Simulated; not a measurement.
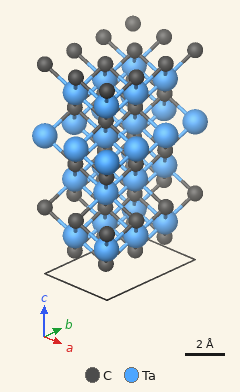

This is the input geometry for a relaxation of a slab of composition Ta₄C₅ (cut from the Fm-3m phase). Style: ball-and-stick. Shown: the 2 × 3 repeat of the cell, outlined in the plane, without the vacuum, from a free direction.

The slab is the (1 1 1) face of TaC.

The calculation used an electronic-structure code, DFT PBE, scalar-relativistic, plane waves, PAW.

The input:
```yaml
crystal:
  lattice:
    - [3.1644852995, 0.0, 0.0]
    - [-1.5822426497, 2.7405246593, 0.0]
    - [0.0, 0.0, 25.3351657097]
  atoms:
    - { symbol: C, position: [0.3333333333, 0.6666666667, 0.2960312194] }
    - { symbol: Ta, position: [0.6666666667, 0.3333333333, 0.3470234146] }
    - { symbol: C, position: [0.0, 0.0, 0.3980156097] }
    - { symbol: Ta, position: [0.3333333333, 0.6666666667, 0.4490078049] }
    - { symbol: C, position: [0.6666666667, 0.3333333333, 0.5] }
    - { symbol: Ta, position: [0.0, 0.0, 0.5509921951] }
    - { symbol: C, position: [0.3333333333, 0.6666666667, 0.6019843903] }
    - { symbol: Ta, position: [0.6666666667, 0.3333333333, 0.6529765854] }
    - { symbol: C, position: [0.0, 0.0, 0.7039687806] }
basis:
  ecutwfc: 420
kpoints:
  mp_grid: { grid: [12, 12, 1] }
hamiltonian:
  xc: pbe
scf:
  occupations: { method: gaussian, width: 0.1 }
output:
  forces: true
  eigenvalues: true
  write_density: true
  write_potential: true
  elf: true
  volumetric_format: npy
relax:
  adjacent_minimum: "off"
  f_tol: 0.02
  max_steps: 60
efield:
  axis: 3
  dipole_correction: true
  ramp_width: 0.04
```

Command:
```bash
dft run input.yaml --threads 2 --pin off --max-ram 5120MiB --backend cpu --events-out ev --progress --plain --runs-dir out
```

Where does the relaxation end?

Answer. The largest moves relative to the structure's centre, 0.19 Å, are those of C1 and C9. C9 goes along the normal (−c). Largest moves by element: C 0.19 Å, Ta 0.12 Å. The cell stays as it was. Near-neighbour distances that change, for instance: C1–Ta2 2.238 → 2.074 Å, C7–Ta8 2.238 → 2.341 Å, Ta2–Ta4 3.164 → 3.230 Å, C3–Ta4 2.238 → 2.186 Å. Among the angles between lasting bonds that change: C7–Ta8–C9 180.0° → 169.5°, Ta8–C9–Ta8 90.0° → 99.5°, C9–Ta8–C9 90.0° → 99.5°. The energy falls by 1.067 eV per cell of the calculation in 4 accepted moves (5 points after the start). The largest force component goes from 3.5 to 0.0094 eV/Å. 1 step only repeated the SCF at the same geometry.

Step by step:

| step | E − E(0), meV/atom | largest force component, eV/Å | note |
| --- | --- | --- | --- |
| 0 | 0.00 | 3.5098 |  |
| 1 | -103.75 | 1.3197 |  |
| 2 | -117.73 | 0.3679 |  |
| 3 | -118.44 | 0.1474 |  |
| 4 | -118.57 | 0.0094 |  |
| 5 | -118.57 | 0.0094 | same geometry, SCF repeated |

After the run, drawn alike:

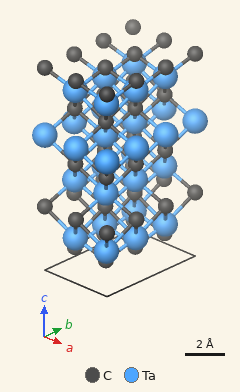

A run of the PBE relaxation behind this (9 atoms in its input) took 71 s (wall time) on 2 threads of Arm Neoverse V1, with a peak memory of 0.52 GiB. The host was shared, so the time is rough. The program was a development build.
